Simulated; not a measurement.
AgSbSe$_{2}$: single-point calculation

System: AgSbSe$_{2}$ (P4/mmm, 4 atoms in the cell).
Method: DFT PBE, scalar-relativistic, plane waves, PAW, no spin polarisation.

The structure derives from a Materials Project entry.

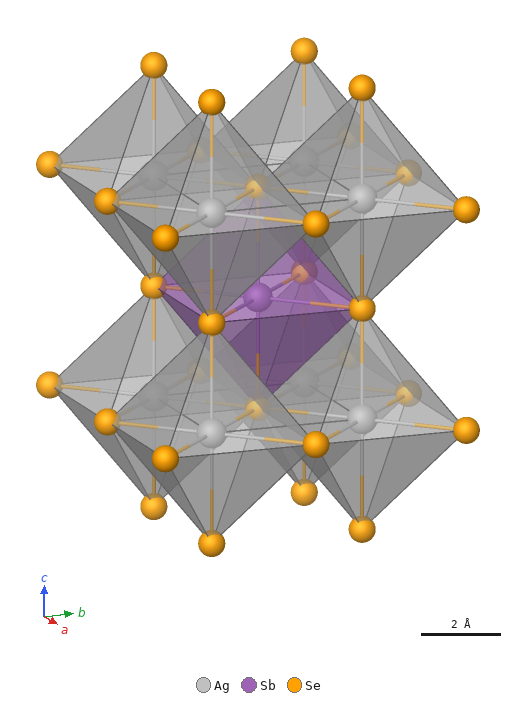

**Figure 1.** The input geometry (polyhedral view of the cell of the calculation, seen slightly off an axis; polyhedra are completed across the faces of the cell).

**Key numbers**

```tsv
quantity	value
outcome	converged
space group (tolerance 0.01 Å)	P4/mmm (123)
electrons treated	66
free energy	−25013.6635 eV
Fermi energy	10.241 eV
gap on the k-point mesh	none (metallic)
largest force (length of the vector)	under 0.001 eV/Å
hardware	1 thread of Intel Xeon (Granite Rapids), 128 GiB of memory available, shared host
wall time	5.8 s
peak memory	0.6 GiB
```

**The input**
```yaml
crystal:
  lattice:
    - [4.094801, 0.0, 0.0]
    - [0.0, 4.094801, 0.0]
    - [0.0, 0.0, 5.78015]
  atoms:
    - { symbol: Ag, position: [0.0, 0.0, 0.0] }
    - { symbol: Sb, position: [0.5, 0.5, 0.5] }
    - { symbol: Se, position: [0.0, 0.0, 0.5] }
    - { symbol: Se, position: [0.5, 0.5, 0.0] }
basis:
  ecutwfc: 420
  fft_grid_basis: typed
kpoints:
  mp_grid: { grid: [8, 8, 6] }
hamiltonian:
  xc: pbe
scf:
  occupations: { method: gaussian, width: 0.05 }
  n_extra_bands: 6
output:
  forces: true
  stress: false
  eigenvalues: true
  bader: false
  write_density: false
  volumetric_format: npy
  band_densities:
    - { e_range: [-0.25, 0.25] }
    - { e_range: [-1.2, 0.0] }
    - { e_range: [0.0, 1.2] }
    - { e_range: [-6.03, -4.0] }
    - { e_range: [-4.0, -2.0] }
    - { e_range: [-10.34, -7.39] }
    - { e_range: [-14.41, -12.39] }
  dos:
    e_range: [-30, 8]
    de: 0.02
    method: { smearing: { sigma: 0.03, scheme: gaussian } }
    projected: { site_lists: { Ag: [Ag], Sb: [Sb], Se: [Se] } }
checkpoint:
  read: start.run
  write: ck
  compress: false
  write_wavefunctions: false
  write_every: 100000
```

Run as:
```bash
dft run input.yaml --threads 1 --pin off --max-ram 2560MiB --backend cpu --events-out ev --progress --plain --runs-dir out
```

**Output**
```
scf.n_extra_bands = 6 over 33 filled bands (N_el = 66.0): the run solves 39 bands
Engine: dft, x86_64-unknown-linux-gnu
Pseudopotentials: kind: paw
Pseudopotential: Ag, paw, valence charge 19, recommended cutoff 420 eV (normal), Ag.paw
Pseudopotential: Sb, paw, valence charge 15, recommended cutoff 420 eV (normal), Sb.paw
Pseudopotential: Se, paw, valence charge 16, recommended cutoff 420 eV (normal), Se.paw
Functional definition: PBE
  parameter kappa = 0.804
  parameter beta = 0.06672455060314922
  exchange = pbe_x(kappa = kappa, mu = beta*pi^2/3)
  correlation = pbe_c(beta = beta)
Crystal: 4 atoms, lattice volume = 96.918 Å³
Basis set: ecut = 420 eV, 1891 PW (Γ), exchange–correlation on 60×60×80 points (8 copies of the dense FFT grid, shifted against one another)
Bands: 39, of which v1, the nominal top of the filled ones, is band 33 counted from 1 (32 counted from 0)
Symmetry: 16 space group operations
Space group: P4/mmm (ITA 123), of the structure as read, at distance tolerance 4.6e-5 Å
k-points: 60 of 384
Non-local potential: Ag, projectors of the file, l = 0: 3, l = 1: 2, l = 2: 2, l = 3: 1
Non-local potential: Sb, projectors of the file, l = 0: 2, l = 1: 2, l = 2: 2, l = 3: 2
Non-local potential: Se, projectors of the file, l = 0: 2, l = 1: 2, l = 2: 3, l = 3: 1
PAW form: soft (Blöchl's): semilocal exchange-correlation on the pseudo side does not see the compensation charge
PAW one-centre angular grid: Ag, 590 points (default); XC on 64 Gauss nodes
PAW one-centre angular grid: Sb, 590 points (default); XC on 64 Gauss nodes
PAW one-centre angular grid: Se, 590 points (default); XC on 64 Gauss nodes
Initial density: read from a saved state, or passed on in memory by an earlier SCF of this step, an earlier step, the calling program or the single point that the run made first
Stability of the state it starts from, as read at its close in the unpolarized treatment: not read negative (Ritz values of 1 − χ₀K, real part plus size of imaginary part, from 1.1 to 1.4, by its mixing steps under the symmetry group of the SCF that read it)
Initial wavefunctions: pseudopotential atomic-orbital guess
Functional: x = pbe(κ = 0.804, μ = 0.2195149727645171), c = pbe(β = 0.06672455060314922)
iter 1 solved again at ethr=5.78e-8 eV; its pass at ethr=3.10e-3 eV (dr2=3.81e-5 eV) is discarded
SCF iter   1: F=—  HF=-25013.663454 eV  |F-HF|=—  |Δ(HF+E_count)|=         —  Δρ=2.35e-6  dr2=4.18e-9  ethr=5.78e-8  ⟨swp⟩=3.4  Hψ=14582  notcnv=0
eigensolver tolerance schedule: the retry pair's looser diagonalisation over-reported the residual by 9120.59 of it (diagonalisation noise at 0.20 of the residual, at the tolerance the schedule requests for it); recorded, not acted on — ethr = c·dr2/N_el stays at c = 1.0e-1
preconditioner: auto → LDOS  [metal: Δε(μ)=0.041 eV  Ē_g=8.623 eV  σ=0.050 eV  W_gap=0.44  n_scr=28 (ndim 8)  ℏωp=20.0 eV  f_vac=0.018  D(μ)=1.23/eV (n_scr^D=2)  β→1.0]
SCF iter   2: F=-25013.663454 eV  HF=-25013.663454 eV  |F-HF|=1.40e-9  |Δ(HF+E_count)|=   1.11e-7  Δρ=9.76e-7  dr2=1.30e-9  ethr=6.34e-12  ⟨swp⟩=6.9  Hψ=9880  notcnv=0
SCF 1 converged in 2 iterations: F = -25013.663454 eV  dr2 = 1.30e-9
  greatest PAW one-centre occupation: 1.000 electrons in one spin orbital (limit 2), on the Ag atom at site 0 (counted from 0), in its partial waves of l = 0
NSCF: frozen V_eff on 13 k-points
SCF converged after 2 iterations
Free energy (F): -25013.663454 eV
Harris-Foulkes:  -25013.663454 eV  (|F-HF|=1.40e-9)
Internal energy: -25013.661916 eV  (E = F + TS)
E sigma→0 (E₀):  -25013.662685 eV
Entropy (-TS):   -0.001538 eV (-0.385 meV/atom)
Fermi energy:    10.240831 eV
--- Per-component energies (eV) ---
  E_band       = -1223.173443
  E_kinetic    = 968.181588
  E_local      = -8929.110493  (includes V_loc(G=0)·N_el)
  E_nonlocal   = -746.563039
  E_hartree    = 4239.642238
  E_xc         = -529.767618
  E_vxc        = -524.792113  (∫ρ·V_xc dr)
  E_paw        = -12301.354003  (= ΣΔE_a)
  E_vpaw       = -470.172827  (= ΣTr[D̂ρ^β])
  E_aug_tail   = -0.000905  (compensation charges beyond the density's cutoff)
  E_ewald      = -7714.689685
  E_smearing   = -0.001538  (= −TS)
  E_closure    = 0.000000  (closes the sum)
  Σ components = -25013.663454   (vs F -25013.663454, Δ=0.00e0)
--- Forces (eV/Å), atoms counted from 1 ---
  atom   1  Ag     0.00000000     0.00000000     0.00000000
  atom   2  Sb     0.00000000     0.00000000     0.00000000
  atom   3  Se     0.00000000    -0.00000000     0.00000000
  atom   4  Se     0.00000000     0.00000000     0.00000000
  max |Σ_I F_I| component: 1.02e-28 eV/Å
--- Band table (eV; the first three rows and the last of 60) ---
  k-point 0: bands = ["-80.7119", "-44.2330", "-44.2087", "-44.2087", "-37.8848", "-37.8830", "-37.8086", "-37.8086", "-37.7859", "-37.2292", "-37.2039", "-37.2039", "-37.1355", "-37.1344", "-19.4286", "-19.4213", "-19.3839", "-19.3839", "-19.3820", "-4.1381", "-2.2657", "2.8201", "4.6858", "6.2574", "6.2574", "6.6139", "6.8062", "6.8769", "6.8769", "6.9860", "8.5521", "9.0244", "9.0244", "11.1260", "13.6194", "14.1444", "14.1444", "15.1092", "17.2777"]
  k-point 1: bands = ["-80.7119", "-44.2330", "-44.2087", "-44.2087", "-37.8848", "-37.8830", "-37.8086", "-37.8086", "-37.7859", "-37.2292", "-37.2039", "-37.2039", "-37.1355", "-37.1344", "-19.4286", "-19.4213", "-19.3839", "-19.3839", "-19.3819", "-4.0866", "-2.3366", "2.5530", "5.1209", "6.1950", "6.1950", "6.6154", "6.8063", "6.8846", "6.9936", "6.9936", "8.6267", "8.9547", "8.9547", "11.6632", "13.6372", "13.9822", "14.0634", "14.0634", "17.5637"]
  k-point 2: bands = ["-80.7119", "-44.2331", "-44.2087", "-44.2087", "-37.8848", "-37.8830", "-37.8086", "-37.8086", "-37.7859", "-37.2292", "-37.2039", "-37.2039", "-37.1355", "-37.1344", "-19.4286", "-19.4213", "-19.3839", "-19.3839", "-19.3818", "-3.9680", "-2.4971", "2.2322", "5.3944", "6.1034", "6.1034", "6.6185", "6.8067", "7.2133", "7.2133", "7.4393", "8.7285", "8.7937", "8.7937", "11.9484", "13.0092", "13.6751", "13.9444", "13.9444", "17.2332"]
  k-point 59: bands = ["-80.7118", "-44.2330", "-44.2094", "-44.2094", "-37.8848", "-37.8827", "-37.8086", "-37.8086", "-37.7857", "-37.2291", "-37.2039", "-37.2039", "-37.1356", "-37.1341", "-19.4301", "-19.4168", "-19.3856", "-19.3856", "-19.3758", "-2.6707", "-2.1812", "0.9377", "4.2985", "4.2985", "5.7389", "7.0111", "7.0111", "7.0564", "7.0564", "7.1288", "7.2104", "8.2654", "9.4427", "10.6008", "13.9204", "15.1586", "15.1586", "16.0775", "16.0775"]
--- Band densities, each state counted as filled ---
  window                                       electrons  max residual (eV)  cut levels
  e_range: [-0.25, 0.25]                        0.687500             2.4e-4           0
  e_range: [-1.2, 0]                            2.651042             2.3e-6           0
  e_range: [0, 1.2]                             1.500000             4.9e-4           0
  e_range: [-6.03, -4]                          5.750000             2.3e-6           0
  e_range: [-4, -2]                            11.510417             2.3e-6           0
  e_range: [-10.34, -7.39]                      2.000000             1.6e-6           0
  e_range: [-14.41, -12.39]                     4.000000             1.6e-6           0
```
